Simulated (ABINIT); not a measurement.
# Run report: ZnAg, positron calculation (part 1 of 2)

ZnAg (2 atoms in the cell), computed with Kohn-Sham DFT of a periodic cell, LDA, JTH PAW LDA v2.0, no spin polarisation (ABINIT 10.8.3).

The structure derives from an entry of the Crystallography Open Database.

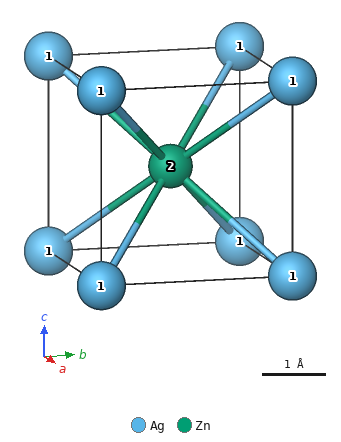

The structure as given in the input (ball-and-stick view of the cell of the calculation, seen slightly off an axis; atoms are numbered from 1 in the order of the input). Near neighbours in the crystal (not all of them lie inside the picture): Ag has 8 Zn at 2.73 Å; Zn has 8 Ag at 2.73 Å.

Key numbers

| quantity | value |
| --- | --- |
| outcome | converged |
| space group (tolerance 0.01 Å) | Pm-3m (221) |
| electrons treated | 23 |
| free energy | −2799.0703 eV |
| positron lifetime (one of the program's estimates) | 132.3 ps |
| Fermi energy of the self-consistent step | 7.282 eV |
| gap on the k-point mesh | none (metallic) |
| pressure | −8.13 GPa |
| largest force (length of the vector) | under 0.001 eV/Å |
| hardware | 1 thread of Arm Neoverse V1, 24 GiB of memory available, shared host |
| wall time | 20 s |
| peak memory | 0.08 GiB |

Points of doubt noted for this run: cutoff too low for stress; PAW basis incomplete for positron. The cell is under a tension of 8.1 GPa at this level, so it is not at its volume of zero pressure.

The input
```
# Datasets
ndtset 2

# Pseudopotentials
pp_dirpath "./"
pseudos "Ag.LDA_PW-JTH.xml, Zn.LDA_PW-JTH.xml"

# Structure
acell 3*1.0 Angstrom
rprim
     3.1560000000     0.0000000000     0.0000000000
     0.0000000000     3.1560000000     0.0000000000
     0.0000000000     0.0000000000     3.1560000000
ntypat 2
znucl 47 30
natom 2
typat 1 2
xred
            0.0            0.0            0.0
            1/2            1/2            1/2

# Plane-wave basis
ecut 16.0
pawecutdg 32.0

# Exchange and correlation
ixc 7

# SCF cycle
nstep 80

# Output
iomode 3
prteig 0
prtebands 0
prtwf 0

# Dataset 1: electrons
kptopt1 1
ngkpt1 6 6 6
nshiftk1 1
shiftk1 0.0 0.0 0.0
nband1 16
occopt1 6
tsmear1 0.00367493
tolvrs1 1.0e-10
prtden1 1

# Dataset 2: positron in the electrons' density
positron2 1
ixcpositron2 1
getden2 1
kptopt2 0
nkpt2 1
kpt2 0.0 0.0 0.0
nband2 1
occopt2 2
occ2 1.0
posocc2 1.0
toldfe2 1.0e-7
nline2 10
nnsclo2 2
optforces2 0
optstress2 0
prtden2 0
```

Launch command:
```bash
abinit run.abi > log 2>&1
```

Log
```
.Version 10.8.3 of ABINIT
 DATASET    1 : space group Pm -3 m (#221); Bravais cP (primitive cubic)
================================================================================
 Values of the parameters that define the memory need for DATASET  1.
     intxc =       0    ionmov =       0      iscf =      17    lmnmax =      18
     lnmax =       6     mgfft =      24  mpssoang =       3    mqgrid =    3001
     natom =       2  nloc_mem =       2    nspden =       1   nspinor =       1
    nsppol =       1      nsym =      48    n1xccc =       1    ntypat =       2
    occopt =       6   xclevel =       1
       mpw =         669          nfft =       13824          nkpt =          20
 PAW method is used; the additional fine FFT grid is defined by:
   mgfftf=        32    nfftf =     32768
================================================================================
================================================================================

 DATASET    2 : space group Pm -3 m (#221); Bravais cP (primitive cubic)
================================================================================
 Values of the parameters that define the memory need for DATASET  2.
     intxc =       0    ionmov =       0      iscf =      17    lmnmax =      18
     lnmax =       6     mgfft =      24  mpssoang =       3    mqgrid =    3001
     natom =       2  nloc_mem =       2    nspden =       1   nspinor =       1
    nsppol =       1      nsym =      48    n1xccc =       1    ntypat =       2
    occopt =       2   xclevel =       1
       mpw =         310          nfft =       13824          nkpt =           1
 PAW method is used; the additional fine FFT grid is defined by:
   mgfftf=        32    nfftf =     32768
================================================================================
================================================================================

--------------------------------------------------------------------------------
------------- Echo of variables that govern the present computation ------------
--------------------------------------------------------------------------------
 -outvars: echo values of preprocessed input variables --------
            acell      1.8897261259E+00  1.8897261259E+00  1.8897261259E+00 Bohr
              amu      1.07868200E+02  6.53900000E+01
             ecut      1.60000000E+01 Hartree
           getden1          0
           getden2          1
              ixc           7
           jdtset        1    2
           kptopt1          1
           kptopt2          0
         kptrlatt        6    0    0      0    6    0      0    0    6
          kptrlen1     3.57838539E+01
          kptrlen2     3.00000000E+01
            natom           2
            nband1         16
            nband2          1
           ndtset           2
            ngfft          24      24      24
          ngfftdg          32      32      32
             nkpt1         20
             nkpt2          1
            nline1          4
            nline2         10
           nnsclo1          0
           nnsclo2          2
            nstep          80
             nsym          48
           ntypat           2
           occopt1          6
           occopt2          2
        optforces1          2
        optforces2          0
        optstress1          1
        optstress2          0
        pawecutdg      3.20000000E+01 Hartree
         positron1          0
         positron2          1
           prtden1          1
           prtden2          0
        prtebands           0
           prteig           0
            prtwf           0
            rprim      3.1560000000E+00  0.0000000000E+00  0.0000000000E+00
                       0.0000000000E+00  3.1560000000E+00  0.0000000000E+00
                       0.0000000000E+00  0.0000000000E+00  3.1560000000E+00
           shiftk1     0.00000000E+00  0.00000000E+00  0.00000000E+00
           shiftk2     5.00000000E-01  5.00000000E-01  5.00000000E-01
          spgroup         221
           toldfe1     0.00000000E+00 Hartree
           toldfe2     1.00000000E-07 Hartree
           tolvrs1     1.00000000E-10
           tolvrs2     0.00000000E+00
           tsmear1     3.67493000E-03 Hartree
           tsmear2     1.00000000E-02 Hartree
            typat      1  2
           useylm           1
           xangst      0.0000000000E+00  0.0000000000E+00  0.0000000000E+00
                       1.5780000000E+00  1.5780000000E+00  1.5780000000E+00
            xcart      0.0000000000E+00  0.0000000000E+00  0.0000000000E+00
                       2.9819878267E+00  2.9819878267E+00  2.9819878267E+00
             xred      0.0000000000E+00  0.0000000000E+00  0.0000000000E+00
                       5.0000000000E-01  5.0000000000E-01  5.0000000000E-01
            znucl       47.00000   30.00000

================================================================================

 chkinp: Checking input parameters for consistency, jdtset=   1.

 chkinp: Checking input parameters for consistency, jdtset=   2.

================================================================================
== DATASET  1 ==================================================================

--- !DatasetInfo
iteration_state: {dtset: 1, }
dimensions: {natom: 2, nkpt: 20, mband: 16, nsppol: 1, nspinor: 1, nspden: 1, mpw: 669, }
cutoff_energies: {ecut:  16.0, pawecutdg:  32.0, }
electrons: {nelect:   2.30000000E+01, charge:   0.00000000E+00, occopt:   6.00000000E+00, tsmear:   3.67493000E-03, }
meta: {optdriver: 0, ionmov: 0, optcell: 0, iscf: 17, paral_kgb: 0, }
...

 Exchange-correlation functional for the present dataset will be:
  LDA: Perdew-Wang 92 LSD fit to Ceperley-Alder data - ixc=7
  J.P.Perdew and Y.Wang, PRB 45, 13244 (1992)

 Real(R)+Recip(G) space primitive vectors, cartesian coordinates (Bohr,Bohr^-1):
 R(1)=  5.9639757  0.0000000  0.0000000  G(1)=  0.1676734  0.0000000  0.0000000
 R(2)=  0.0000000  5.9639757  0.0000000  G(2)=  0.0000000  0.1676734  0.0000000
 R(3)=  0.0000000  0.0000000  5.9639757  G(3)=  0.0000000  0.0000000  0.1676734
 Unit cell volume ucvol=  2.1213268E+02 bohr^3
 Angles (23,13,12)=  9.00000000E+01  9.00000000E+01  9.00000000E+01 degrees

 Coarse grid specifications (used for wave-functions):

 getcut: wavevector=  0.0000  0.0000  0.0000  ngfft=  24  24  24
         ecut(hartree)=     16.000   => boxcut(ratio)=   2.23486

 getcut : COMMENT -
  Note that boxcut > 2.2 ; recall that boxcut=Gcut(box)/Gcut(sphere) = 2
  is sufficient for exact treatment of convolution.
  Such a large boxcut is a waste : you could raise ecut
  e.g. ecut=   19.978391 Hartrees makes boxcut=2

 Fine grid specifications (used for densities):

 getcut: wavevector=  0.0000  0.0000  0.0000  ngfft=  32  32  32
         ecut(hartree)=     32.000   => boxcut(ratio)=   2.10705

--- Pseudopotential description ------------------------------------------------
- pspini: atom type   1  psp file is ./Ag.LDA_PW-JTH.xml
 Pseudopotential format is: paw10
 basis_size (lnmax)=  6 (lmn_size= 18), orbitals=   0   0   1   1   2   2
 Spheres core radius: rc_sph= 2.51516130
 Shapefunction is BESSEL type: shapef(r,l)=aa(1,l)*jl(q(1,l)*r)+aa(2,l)*jl(q(2,l)*r)
 Radius for shape functions =  2.20290272
 Compensation charge density is not taken into account in XC energy/potential

- pspini: atom type   2  psp file is ./Zn.LDA_PW-JTH.xml
 Pseudopotential format is: paw10
 basis_size (lnmax)=  6 (lmn_size= 18), orbitals=   0   0   1   1   2   2
 Spheres core radius: rc_sph= 2.30769763
 Shapefunction is SIN type: shapef(r)=[sin(pi*r/rshp)/(pi*r/rshp)]**2
 Radius for shape functions =  1.80965103
 Compensation charge density is not taken into account in XC energy/potential

   1.08386348E+03                                ecore*ucvol(ha*bohr**3)
--------------------------------------------------------------------------------

================================================================================

--- !BeginCycle
iteration_state: {dtset: 1, }
solver: {iscf: 17, nstep: 80, nline: 4, wfoptalg: 10, }
tolerances: {tolvrs: 1.00E-10, }
...

     iter   Etot(hartree)      deltaE(h)  residm     nres2
 ETOT  1  -102.73934941610    -1.027E+02 9.798E-01 4.670E+00
 ETOT  2  -102.87723090186    -1.379E-01 1.251E-01 1.745E+00
 ETOT  3  -102.86154177588     1.569E-02 1.218E-01 1.574E-01
 ETOT  4  -102.86387743921    -2.336E-03 2.758E-02 1.203E-01
 ETOT  5  -102.86385337240     2.407E-05 1.143E-02 3.613E-02
 ETOT  6  -102.86393577658    -8.240E-05 5.015E-03 1.242E-02
 ETOT  7  -102.86386846393     6.731E-05 5.883E-03 2.108E-04
 ETOT  8  -102.86394735927    -7.890E-05 1.654E-03 1.973E-03
 ETOT  9  -102.86394810611    -7.468E-07 1.177E-03 1.699E-03
 ETOT 10  -102.86394755630     5.498E-07 3.420E-04 1.612E-03
 ETOT 11  -102.86393474244     1.281E-05 6.336E-04 1.510E-04
 ETOT 12  -102.86394565387    -1.091E-05 1.168E-04 2.437E-03
 ETOT 13  -102.86393679281     8.861E-06 2.667E-04 2.133E-04
 ETOT 14  -102.86393720573    -4.129E-07 4.283E-05 1.127E-04
 ETOT 15  -102.86393979203    -2.586E-06 1.354E-04 7.462E-04
 ETOT 16  -102.86394473427    -4.942E-06 2.509E-05 1.773E-03
 ETOT 17  -102.86393786128     6.873E-06 5.216E-05 5.692E-05
 ETOT 18  -102.86393806785    -2.066E-07 8.717E-05 7.400E-05
 ETOT 19  -102.86393766730     4.005E-07 1.847E-05 3.131E-05
 ETOT 20  -102.86393754305     1.243E-07 7.873E-06 4.536E-06
 ETOT 21  -102.86393753515     7.897E-09 5.142E-06 4.958E-07
 ETOT 22  -102.86393753839    -3.233E-09 2.094E-05 2.711E-07
 ETOT 23  -102.86393754369    -5.304E-09 3.224E-07 5.402E-08
 ETOT 24  -102.86393754466    -9.734E-10 1.716E-06 8.699E-08
 ETOT 25  -102.86393754466     3.070E-12 2.569E-06 3.224E-08
 ETOT 26  -102.86393754524    -5.798E-10 1.090E-06 1.066E-07
 ETOT 27  -102.86393754480     4.365E-10 2.174E-06 5.323E-08
 ETOT 28  -102.86393754450     3.072E-10 1.248E-06 1.675E-08
 ETOT 29  -102.86393754463    -1.329E-10 1.321E-06 2.426E-08
 ETOT 30  -102.86393754464    -1.054E-11 7.777E-07 1.967E-08
 ETOT 31  -102.86393754456     8.050E-11 1.241E-06 1.154E-08
 ETOT 32  -102.86393754452     4.381E-11 8.766E-07 7.786E-09
 ETOT 33  -102.86393754451     2.132E-12 1.651E-06 5.821E-09
 ETOT 34  -102.86393754452    -8.484E-12 8.020E-07 6.454E-09
 ETOT 35  -102.86393754451     1.286E-11 1.602E-06 4.929E-09
 ETOT 36  -102.86393754449     1.998E-11 7.593E-07 2.285E-09
 ETOT 37  -102.86393754451    -1.525E-11 1.570E-06 4.157E-09
 ETOT 38  -102.86393754448     2.657E-11 7.230E-07 1.070E-09
 ETOT 39  -102.86393754447     7.034E-12 1.515E-06 1.122E-10
 ETOT 40  -102.86393754447    -2.899E-12 6.850E-07 3.681E-10
 ETOT 41  -102.86393754447     2.345E-12 1.491E-06 2.028E-11

 At SCF step   41       nres2   =  2.03E-11 < tolvrs=  1.00E-10 =>converged.

 Cartesian components of stress tensor (hartree/bohr^3)
  sigma(1 1)=  2.76213343E-04  sigma(3 2)=  0.00000000E+00
  sigma(2 2)=  2.76213343E-04  sigma(3 1)=  0.00000000E+00
  sigma(3 3)=  2.76213343E-04  sigma(2 1)=  0.00000000E+00

--- !ResultsGS
iteration_state: {dtset: 1, }
comment   : Summary of ground state results
lattice_vectors:
- [  5.9639757,   0.0000000,   0.0000000, ]
- [  0.0000000,   5.9639757,   0.0000000, ]
- [  0.0000000,   0.0000000,   5.9639757, ]
lattice_lengths: [   5.96398,    5.96398,    5.96398, ]
lattice_angles: [ 90.000,  90.000,  90.000, ] # degrees, (23, 13, 12)
lattice_volume:   2.1213268E+02
convergence: {deltae:  2.345E-12, res2:  2.028E-11, residm:  1.491E-06, diffor: null, }
etotal    :  -1.02863938E+02
entropy   :   0.00000000E+00
fermie    :   2.67609711E-01
cartesian_stress_tensor: # hartree/bohr^3
- [  2.76213343E-04,   0.00000000E+00,   0.00000000E+00, ]
- [  0.00000000E+00,   2.76213343E-04,   0.00000000E+00, ]
- [  0.00000000E+00,   0.00000000E+00,   2.76213343E-04, ]
pressure_GPa:  -8.1265E+00
xred      :
- [  0.0000E+00,   0.0000E+00,   0.0000E+00, Ag]
- [  5.0000E-01,   5.0000E-01,   5.0000E-01, Zn]
cartesian_forces: # hartree/bohr
- [ -0.00000000E+00,  -0.00000000E+00,  -0.00000000E+00, ]
- [ -0.00000000E+00,  -0.00000000E+00,  -0.00000000E+00, ]
force_length_stats: {min:   0.00000000E+00, max:   0.00000000E+00, mean:   0.00000000E+00, }
...

 Integrated electronic density in atomic spheres:
```
